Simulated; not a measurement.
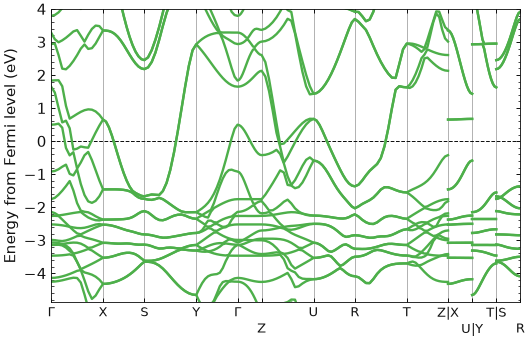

Band structure. Energies are counted from the Fermi level.

Question: Which of these calculations gave it?
A. BN, space group P-6m2, 4 atoms in the cell; PBE+D3(BJ)
B. CuTe, space group Pmmn (No. 59), 4 atoms in the cell; PBE+D3(BJ)
C. WO₂, space group P4_2/mnm (No. 136), 6 atoms in the cell; PBEsol

Answer: B. A metal: 3 bands cross the Fermi level along this path. Bands cross the Fermi level on Γ–X, X–S, S–Y, Y–Γ, Γ–Z, Z–U, U–R and R–T, and not on T–Z, X–U, Y–T and S–R. At R the nearest levels lie 1.37 eV below and 3.70 eV above the Fermi level. A primitive orthorhombic lattice: the path Γ–X–S–Y–Γ–Z–U–R–T–Z|X–U|Y–T|S–R runs through the special points of its Brillouin zone.

Level of theory: DFT PBE+D3(BJ), scalar-relativistic, plane waves, PAW, no spin polarisation, 14×10×6 k mesh, 420 eV cutoff.

Wall times: PBE+D3(BJ) single point (2 runs, 4 atoms), 48 s to 2.8 min each; PBEsol single point (6 atoms), 2.2 min. They ran on one thread of Arm Neoverse V1. The times give a sense of scale, and aren't a controlled comparison. The hosts were shared with other jobs. The program was a development build.
